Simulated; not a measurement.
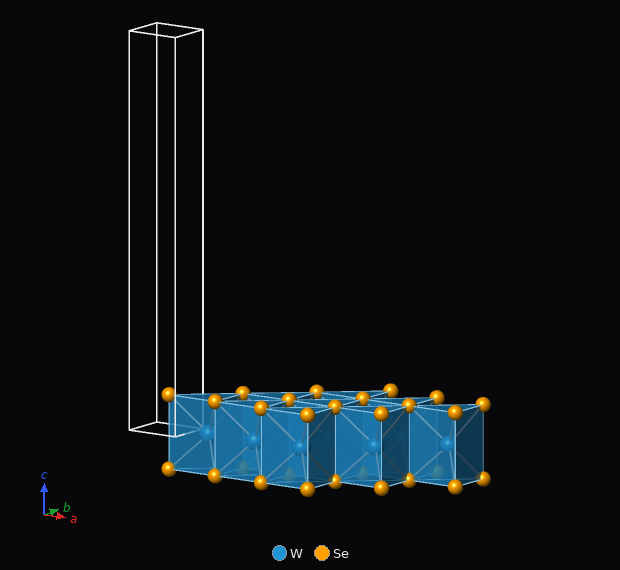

Polyhedra are drawn about W (bonds: Se–W below 2.9 Å); other atoms are plain spheres.

The compound is WSe2 (space group P-6m2, No. 187), taken as the geometry relaxed with the program, DFT r2SCAN, scalar-relativistic, plane waves, PAW; the starting structure was generated, so it need not be a known form of this composition.

Question: What figure surrounds each W atom, and what does it share with the other drawn polyhedra?

Answer: W: WSe6 trigonal prism, sharing edges with six neighbours.

Question: How do these polyhedra hang together as a whole?

Answer: They form layers of edge-sharing trigonal prisms parallel to (001).

Timing: the r2SCAN cell relaxation behind this (3 atoms in its input) took 3.7 min on one thread (processor not recorded). The program was a development build.
